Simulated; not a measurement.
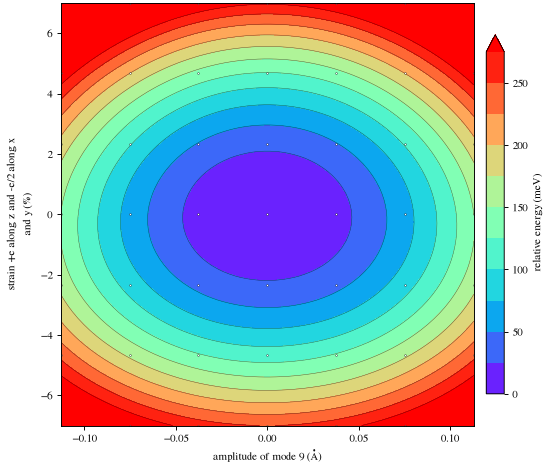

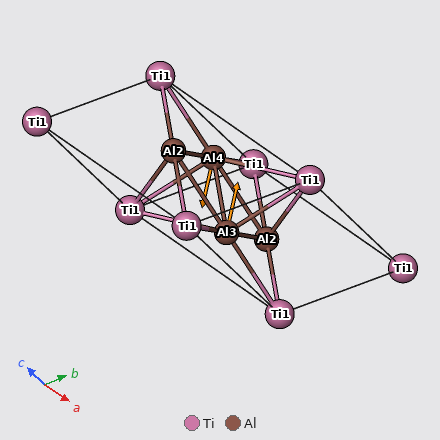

Energy landscape of TiAl₃ (I4/mmm, No. 139; 4 atoms in the cell). 
- The energy is mapped over a normal mode and a strain (zone-centre modes of the 4-atom cell of this scan) (x along [1 0 0], y along [0 1 0], z along [0 0 1] of the conventional cell).
- First axis: amplitude of mode 9 (343 cm⁻¹), largest displacement in the unstrained cell. Second axis: strain +e along z and -e/2 along x and y.
- Nothing is relaxed (the pattern is fixed in fractional coordinates).
- Grid: 7 × 7 points; 28 points were computed and 21 follow by symmetry.
- Points are written as (first, second).
- All energies are given in meV per cell relative to the lowest grid point.
- Computed with an electronic-structure code, DFT PBEsol, scalar-relativistic, plane waves, PAW. Settings: cutoff 520 eV, k-mesh 14×14×14, gaussian smearing 0.15 eV, no spin polarisation.

The picture shows filled contours, dots at the grid points, one colour for all values above the top of the scale. Between grid points the surface is interpolated. The second picture is the structure at the lowest point

Where are the wells?

Answer. The lowest grid point is at (0.000 Å, 0.00 %). No other kind of well shows on this grid. The highest grid point, (−0.113 Å, 7.00 %), lies 464 meV above the lowest.

Each point was launched as `dft run input.yaml --threads 2 --pin off --max-ram 4096MiB --backend cpu --events-out ev --progress --plain --runs-dir out`. The whole map (28 points run) took 21 min on 2 threads of Arm Neoverse N1 (shared host).

PAW datasets: the set soft_1.
